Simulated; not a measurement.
MnO2

The calculation's input:

```
crystal:
  lattice:
    - [2.904158, 0.0, 0.0]
    - [0.0, 3.84481, 0.0]
    - [0.0, 0.0, 6.164264]
  atoms:
    - { symbol: Mn, position: [0.5, 0.5, 0.3433015] }
    - { symbol: Mn, position: [0.0, 0.0, 0.6566985] }
    - { symbol: O, position: [0.5, 0.0, 0.8375675] }
    - { symbol: O, position: [0.0, 0.5, 0.1624325] }
    - { symbol: O, position: [0.5, 0.0, 0.4217995] }
    - { symbol: O, position: [0.0, 0.5, 0.5782005] }
hamiltonian:
  xc: blyp
  pseudopotentials: { kind: paw }
magnetization:
  spin_polarized: true
kpoints:
  mp_grid: { grid: [9, 7, 5] }
scf:
  occupations: { method: fermi_dirac, width: 0.05 }
  n_extra_bands: 24
output:
  eigenvalues: true
  optics: { e_range: [0, 14], sigma: 0.2, nscf_kmesh: { grid: [12, 10, 7] } }
  write_density: true
  write_potential: true
  elf: true
  volumetric_format: npy
```

Command:

```sh
dft run input.yaml --threads 2 --pin off --max-ram 5632MiB --backend cpu --events-out ev --progress --plain --runs-dir out
```

Below, planes, directions and counts refer to the conventional cell (a = 2.90 Å, b = 3.84 Å, c = 6.16 Å, α = 90.00°, β = 90.00°, γ = 90.00°).

Space group Pmmn; a cell that goes back to a database of computed crystals (as listed there, or changed since), not necessarily the ambient phase; the program warned that no starting moments were given; spin-polarised.

Method: Kohn-Sham DFT of a periodic cell, BLYP, built-in PAW.

The density is the valence pseudo-density of a PAW calculation; it isn't the true density close to the nuclei.

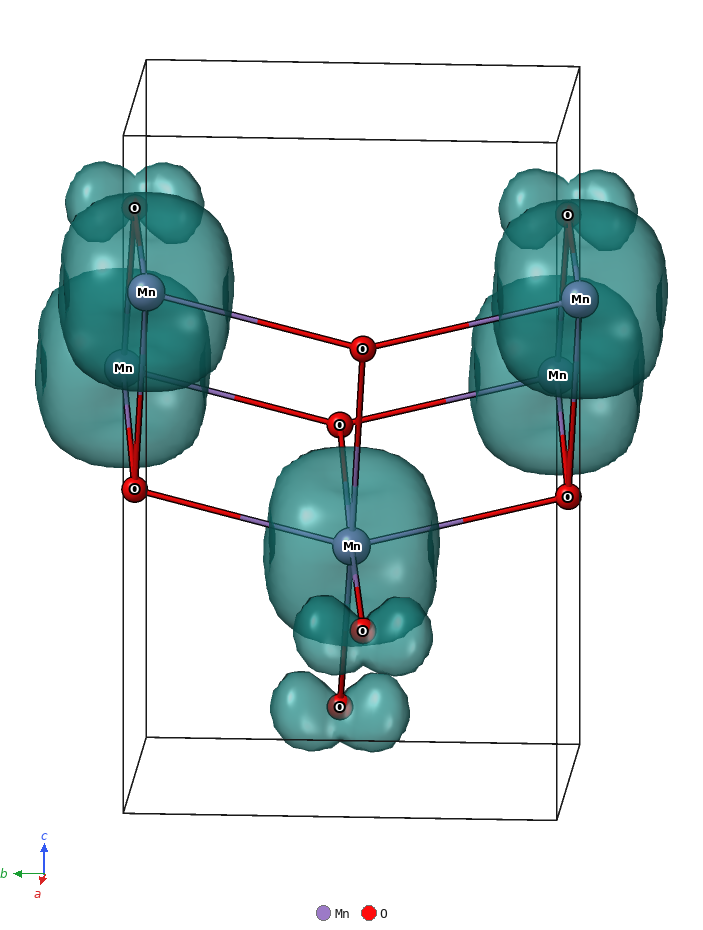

Figure 1. Isosurface of the magnetisation density (up minus down) at +0.2 e/Å³ (teal), seen at an oblique angle. Sticks mark near contacts.

Q: Where is the spin, and how is it ordered?

A: The largest spin moments sit on Mn: +2.4 μB (×2) in one cell of 6 atoms, with smaller moments on other sites: O (up to +0.16 μB): parallel moments (a ferromagnetic arrangement) in this solution. The cell of the calculation (6 atoms) carries 6.0 μB of net spin moment.

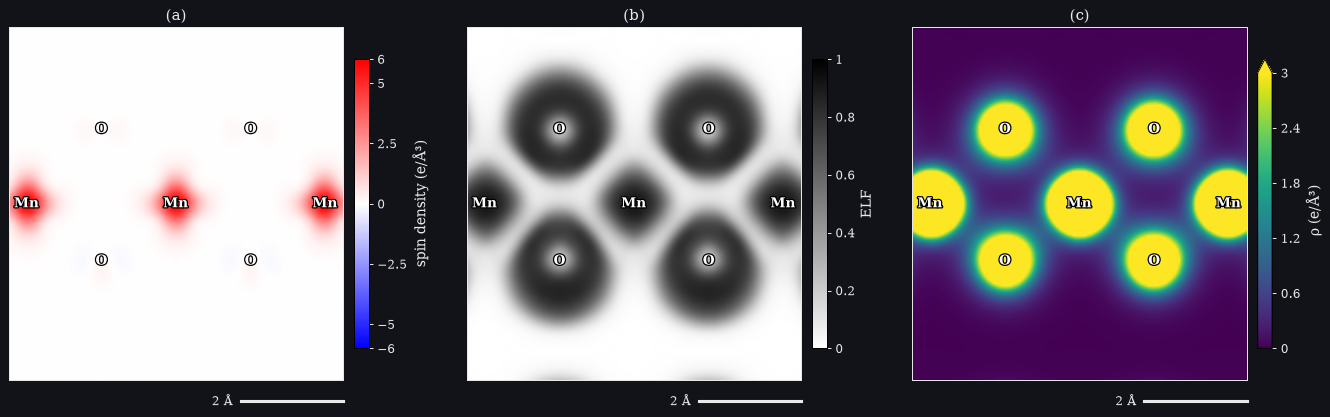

Figure 2. (a) magnetisation density (up minus down); (b) electron localisation function; (c) valence charge density (pseudo) on the (010) plane of the conventional cell.

Q: Interpret the plot.

A: The plane passes through Mn and O nuclei. Mn–O (1.83 Å): ρ at the midpoint is about 0.97 e/Å³; the ELF peaks at about 0.80 in the valence shell of O, 0.6 Å from its nucleus, and is about 0.30 at the midpoint: no shared electron pair shows on this line. Mn–O (2.05 Å): the density is about 0.54 e/Å³ at the midpoint; the ELF peaks at about 0.85 in the valence shell of O, 0.7 Å from its nucleus, and is about 0.20 at the midpoint; no localised pair shows between them. Between the atoms the lowest density in this plane is 0.01 e/Å³. The features right at Mn lie inside the PAW spheres, where the map follows smoothed inner orbitals and isn't to be read closely.

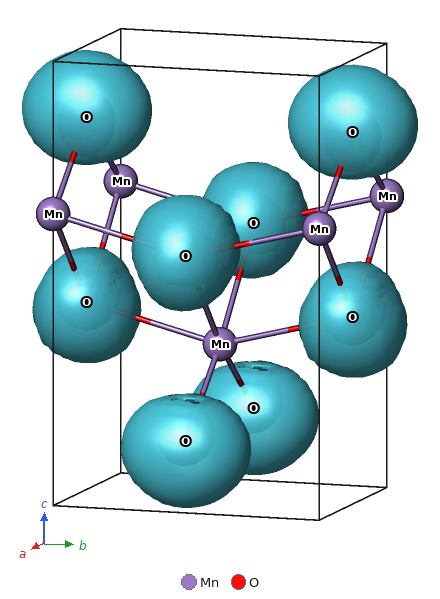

Figure 3. Isosurface of the ELF at 0.75 (cyan), seen slightly off an axis. Only the valence region is drawn (cores and ρ < 0.01 e/Å³ removed). Sticks mark near contacts.

Q: What do the ELF domains correspond to?

A: The surface consists of four regions wrapped around O (the valence shell of each), counted in one cell of 6 atoms. Any copies at cell faces, edges or corners count once. Profiles from the grid: Mn–O (1.98 Å): the ELF peaks at about 0.85 in the valence shell of O, 0.6 Å from its nucleus, and is about 0.20 at the midpoint: no shared electron pair shows on this line.

Q: Does the calculation make it a metal, or give it a gap?

A: It has no gap at the Fermi level in this calculation; for some compounds with open d or f shells that is a failure of the functional, or of the magnetic order tried, and not a property.
